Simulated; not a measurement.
TiO$_{2}$

```xyz
24
Lattice="10.1949 0.0000 0.0000 0.0000 10.1949 0.0000 0.0000 0.0000 2.9674" Properties=species:S:1:pos:R:3 pbc="T T T"
Ti    1.7595    6.5701    0.0000
Ti    6.8570    1.4727    1.4837
Ti    3.6248    1.7595    0.0000
Ti    8.7222    6.8570    1.4837
Ti    1.4727    3.3379    1.4837
Ti    6.5701    8.4354    0.0000
Ti    8.4354    3.6248    0.0000
Ti    3.3379    8.7222    1.4837
O     4.6793    8.5256    0.0000
O     9.7767    3.4281    1.4837
O     1.6693    4.6793    0.0000
O     6.7668    9.7767    1.4837
O     3.4281    0.4182    1.4837
O     8.5256    5.5156    0.0000
O     5.5156    1.6693    0.0000
O     0.4182    6.7668    1.4837
O     8.0637    1.5966    0.0000
O     2.9663    6.6941    1.4837
O     3.5008    2.9663    1.4837
O     8.5983    8.0637    0.0000
O     2.1311    8.5983    0.0000
O     7.2286    3.5008    1.4837
O     1.5966    2.1311    0.0000
O     6.6941    7.2286    1.4837
```

Space group I4/m; a cell that goes back to a database of computed crystals (as listed there, or changed since), not necessarily the ambient phase; computed without spin polarisation.

All numbers below come from an electronic-structure code, DFT, r2SCAN, plane-wave PAW, default files, scalar-relativistic.

Core electrons are frozen (PAW), and the valence fields are smoothed inside the atomic spheres.

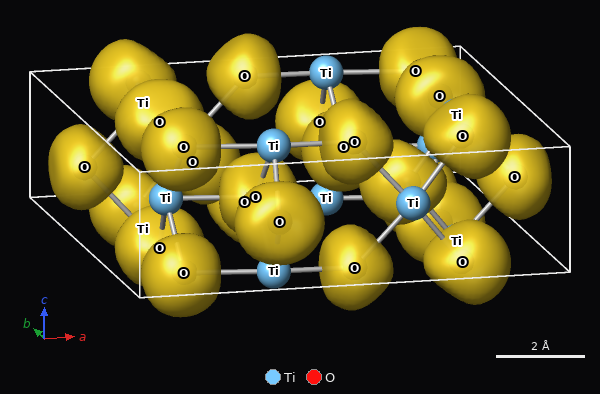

Figure 1. Isosurface of the electron localisation function at 0.6 (yellow), seen slightly off an axis. Core shells and regions of very low density are left out. Sticks mark near contacts.

Describe the localisation domains.

Answer. At this value the surface marks out 16 regions wrapped around O (the valence shell of each), counted in one cell of 24 atoms. Any copies at cell faces, edges or corners count once. Along the contacts the grid gives the following. Ti–O (1.89 Å): the ELF peaks at about 0.85 in the valence shell of O, 0.6 Å from its nucleus, and is about 0.25 at the midpoint; no shared electron pair shows on this line. Ti–O (2.01 Å): the ELF peaks at about 0.80 in the valence shell of O, 0.6 Å from its nucleus, and is about 0.20 at the midpoint: no shared electron pair shows on this line.

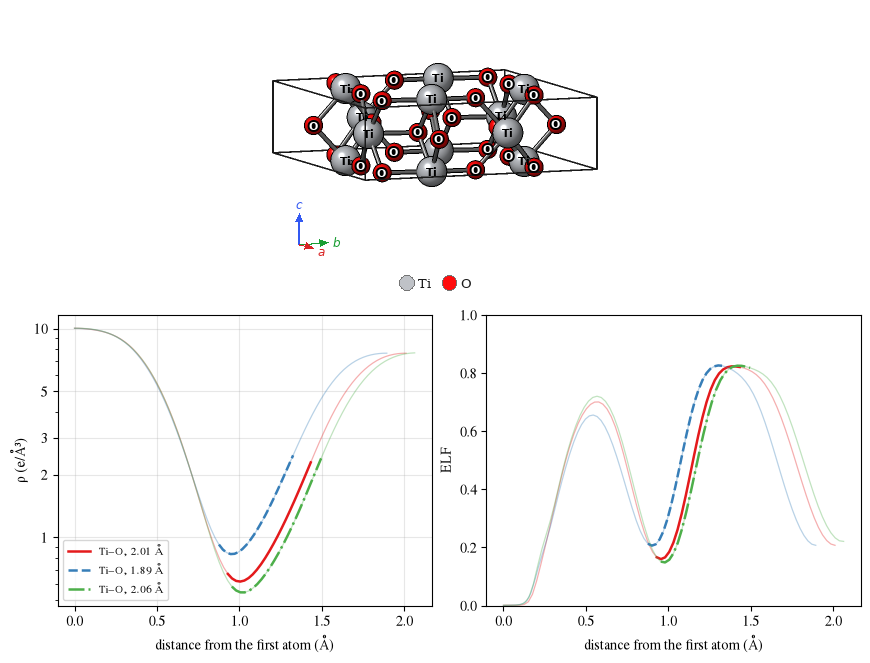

Figure 2. Valence charge density (pseudo) and ELF along straight lines between neighbouring atoms. Thin, pale parts lie inside the atomic spheres. The structure is drawn too.

Compare the contacts.

Answer. Ti–O (2.01 Å): the density is about 0.61 e/Å³ at the midpoint; the ELF peaks at about 0.80 in the valence shell of O, 0.6 Å from its nucleus, and is about 0.20 at the midpoint (no localised pair shows between them).
Ti–O (1.89 Å): ρ is about 0.83 e/Å³ halfway; the ELF peaks at about 0.85 in the valence shell of O, 0.6 Å from its nucleus, and is about 0.25 at the midpoint (no shared electron pair shows on this line).
Ti–O (2.06 Å): the density is about 0.55 e/Å³ at the midpoint; the ELF peaks at about 0.85 in the valence shell of O, 0.6 Å from its nucleus, and is about 0.20 at the midpoint (no localised pair shows between them).

Does the calculation give a band gap?

Answer. It is gapped, with a Kohn–Sham gap of 3.0 eV on the k-point mesh, an upper bound to the gap of this method.

Time and hardware: a run of the calculation behind this (12 atoms in its input) needed 53 s of wall time on one thread of Intel Xeon 6975P-C (Granite Rapids). Command: `dft run input.yaml --threads 1 --pin off --max-ram 2560MiB --backend cpu --events-out ev --progress --plain --runs-dir out`. The host was shared, and the program was a development build.
